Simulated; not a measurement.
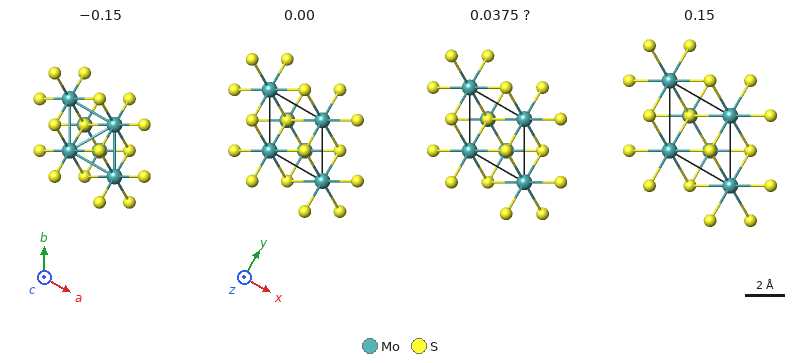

Energy scan for crystalline MoS₂ (R-3m), in which the cell is strained equally along x and y, with the atoms kept at their fractional coordinates. x, y and z are the Cartesian axes of the input. Style: ball-and-stick. Shown: the conventional cell (3 times the calculation's cell), along the c axis. Lengths and directions refer to the drawn axes.

Theory: DFT PBE+D3(BJ), scalar-relativistic, plane waves, PAW. (plane-wave cutoff 420 eV; k-point mesh 18 × 18 × 18; occupations gaussian; smearing width 0.15 eV; no spin polarisation). Energies (free energies at the smearing named) are counted from the relaxed crystal.

```csv
strain,energy change (meV/atom)
−0.1500,1125
−0.1125,565
−0.0750,224
−0.0375,50
0.0000,0
0.0375,?
0.0750,149
0.1125,309
0.1312,404
0.1500,508
```

Question: Fill in the missing row.

Answer: A straight line between the two neighbours gives 74 meV/atom. A cubic through the four nearest rows (−0.0375, 0.0000, 0.0750, 0.1125) gives, with Lagrange weights, (−0.1667)(50) + (0.6667)(0) + (0.6667)(149) + (−0.1667)(309) = 39 meV/atom. The calculation gives 40 meV/atom, so the cubic is 1 meV/atom too low and the straight line 34 meV/atom too high, as the curve bends upwards here.

The whole profile:

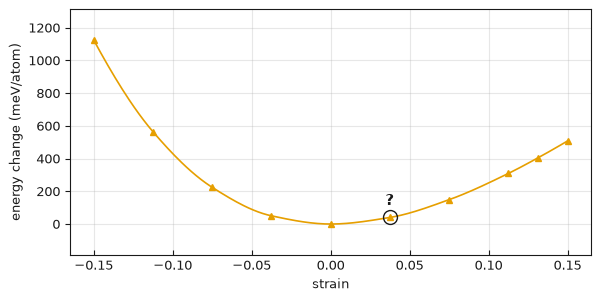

Timing: 10 of the runs behind this (PBE+D3(BJ) single point; inputs of 3 atoms) needed 6.2 to 11 s of wall time each (median 7.6 s), on one thread of AMD EPYC 9R45 (Zen 5). Launch command: `dft run input.yaml --threads 1 --pin off --max-ram 2560MiB --backend cpu --events-out ev --progress --plain --runs-dir out`. The hosts were shared, so the times are rough. The program was a development build.
